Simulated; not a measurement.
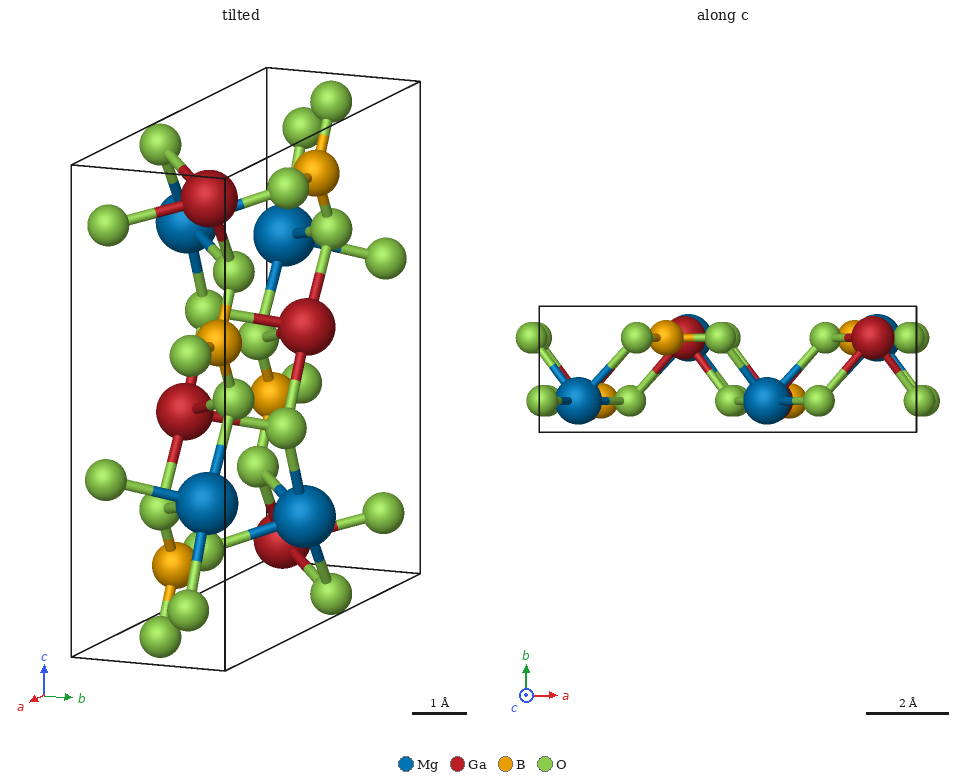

Ball-and-stick representation of a periodic structure, projected slightly off an axis and along the c axis. The lines enclose the conventional unit cell; boundary atoms appear with their images.

Cell dimensions are a = 9.32 Å, b = 3.11 Å, c = 9.40 Å, α = 90.00°, β = 90.00°, γ = 90.00°.

Pairs joined by sticks: B–O up to 1.74 Å, Ga–O up to 2.44 Å, Mg–O up to 2.66 Å (cut-off distances).

> Find the formula by counting the atoms in the cell.

MgGaBO$_{4}$. The cell holds 4 Mg, 4 Ga, 4 B, 16 O, counting shared atoms by their share.

> What is B bonded to?

Each B has three O in a trigonal planar arrangement at about 1.3 to 1.4 Å.

> Does the bonding give isolated units, chains, sheets or a framework?

The bonds build a three-dimensional framework.

It goes back to a structure listed in the Materials Project. Earlier steps of the study may have refined or changed the cell and positions. An electronic-structure calculation with the program was run on it.

At this level of theory the cell isn't at rest (stretched, at -7 GPa), so its distances can differ from those at equilibrium, the more so the softer the solid.

Timing: a run of the calculation behind this (28 atoms in its input) took 2.2 min on one thread of Arm Neoverse V1. Command: `dft run input.yaml --threads 1 --pin off --max-ram 2560MiB --backend cpu --events-out ev --progress --plain --runs-dir out`. The host was shared, and the program was a development build.
